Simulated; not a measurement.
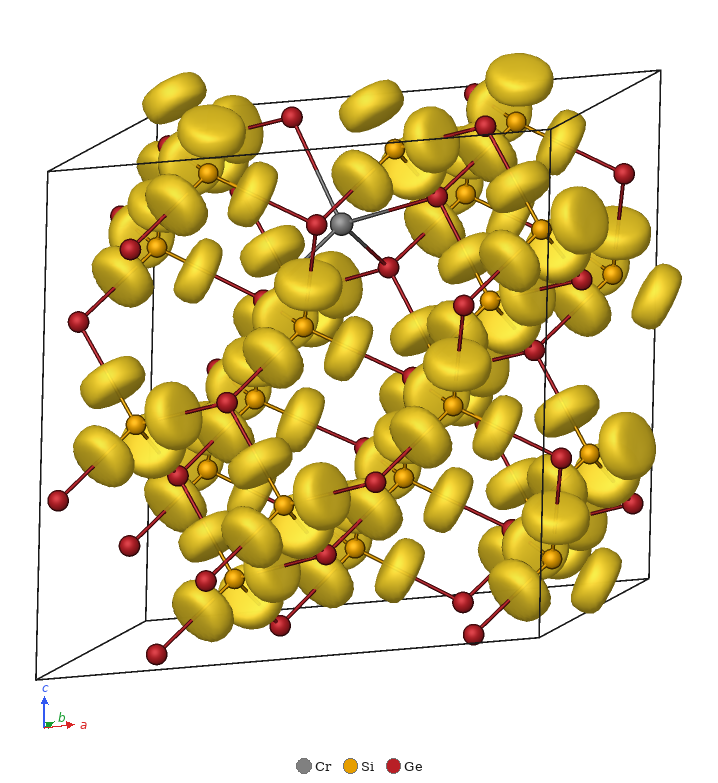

Figure. CrSi₂₃Ge₂₄ (cell charge −1, with a compensating background) (cell with a defect). Isosurface of the electron localisation function at 0.75 (yellow), seen slightly off an axis. Only the valence region is drawn (cores and ρ < 0.01 e/Å³ removed). Sticks mark near contacts.

Spin-polarised.

Method: DFT PBE, scalar-relativistic, plane waves, PAW.

```cif
data_structure
_symmetry_space_group_name_H-M 'P 1'
_symmetry_Int_Tables_number 1
_cell_length_a 10.2259
_cell_length_b 10.2259
_cell_length_c 10.2259
_cell_angle_alpha 83.804
_cell_angle_beta 83.804
_cell_angle_gamma 83.804
_cell_volume 1051.81
loop_
_atom_site_label
_atom_site_type_symbol
_atom_site_fract_x
_atom_site_fract_y
_atom_site_fract_z
_atom_site_occupancy
Cr1 Cr 0.45357 0.62024 0.78690 1
Si1 Si 0.79150 0.95817 0.12484 1
Si2 Si 0.62443 0.79292 0.46202 1
Si3 Si 0.62626 0.29535 0.95776 1
Si4 Si 0.45848 0.12560 0.29062 1
Si5 Si 0.78789 0.45811 0.62709 1
Si6 Si 0.12868 0.79109 0.95959 1
Si7 Si 0.95729 0.62514 0.29227 1
Si8 Si 0.29376 0.95455 0.62478 1
Si9 Si 0.95894 0.12395 0.79181 1
Si10 Si 0.29145 0.46042 0.12122 1
Si11 Si 0.12455 0.29121 0.45788 1
Si12 Si 0.28937 0.62103 0.45588 1
Si13 Si 0.62551 0.96220 0.79157 1
Si14 Si 0.45824 0.79218 0.12887 1
Si15 Si 0.45436 0.28921 0.62271 1
Si16 Si 0.29253 0.12536 0.95751 1
Si17 Si 0.62418 0.45919 0.29203 1
Si18 Si 0.95870 0.79085 0.62586 1
Si19 Si 0.79554 0.62491 0.95884 1
Si20 Si 0.12523 0.95764 0.29227 1
Si21 Si 0.79098 0.12560 0.45857 1
Si22 Si 0.12255 0.45604 0.78770 1
Si23 Si 0.95894 0.29190 0.12431 1
Ge1 Ge 0.32885 0.49551 0.66218 1
Ge2 Ge 0.66686 0.83353 0.00020 1
Ge3 Ge 0.50021 0.66771 0.33711 1
Ge4 Ge 0.50105 0.17044 0.83355 1
Ge5 Ge 0.33378 0.00130 0.16686 1
Ge6 Ge 0.66416 0.33373 0.50093 1
Ge7 Ge 0.00378 0.66688 0.83438 1
Ge8 Ge 0.83353 0.50044 0.16797 1
Ge9 Ge 0.16759 0.83083 0.50040 1
Ge10 Ge 0.83463 0.00020 0.66711 1
Ge11 Ge 0.16706 0.33426 0.99750 1
Ge12 Ge 0.99999 0.16666 0.33332 1
Ge13 Ge 0.16565 0.49918 0.32985 1
Ge14 Ge 0.50298 0.83402 0.67246 1
Ge15 Ge 0.33913 0.66965 0.00069 1
Ge16 Ge 0.33251 0.16318 0.49898 1
Ge17 Ge 0.16824 0.99972 0.83283 1
Ge18 Ge 0.49950 0.33490 0.16638 1
Ge19 Ge 0.83305 0.66616 0.50157 1
Ge20 Ge 0.66736 0.50580 0.83631 1
Ge21 Ge 0.00010 0.83375 0.16682 1
Ge22 Ge 0.66709 0.00015 0.33343 1
Ge23 Ge 0.99652 0.33232 0.66584 1
Ge24 Ge 0.83348 0.16676 0.00042 1
```

Q: What do the ELF domains correspond to?

A: The surface consists of 92 regions between bonded Ge–Si atoms (shared pairs), counted in one cell of 48 atoms. Regions shared between cells count once.

Values along the shortest contacts:
Si–Ge (2.40 Å): the ELF peaks at about 0.90 between the atoms, as expected for localised, covalent bonding. Cr–Ge (2.44 Å): the ELF peaks at about 0.70 between the atoms.

Q: How are the moments arranged in this solution?

A: A single local moment; site moments Cr: +2.7 μB in one cell of 48 atoms, with smaller moments on other sites: Ge (up to −0.05 μB).
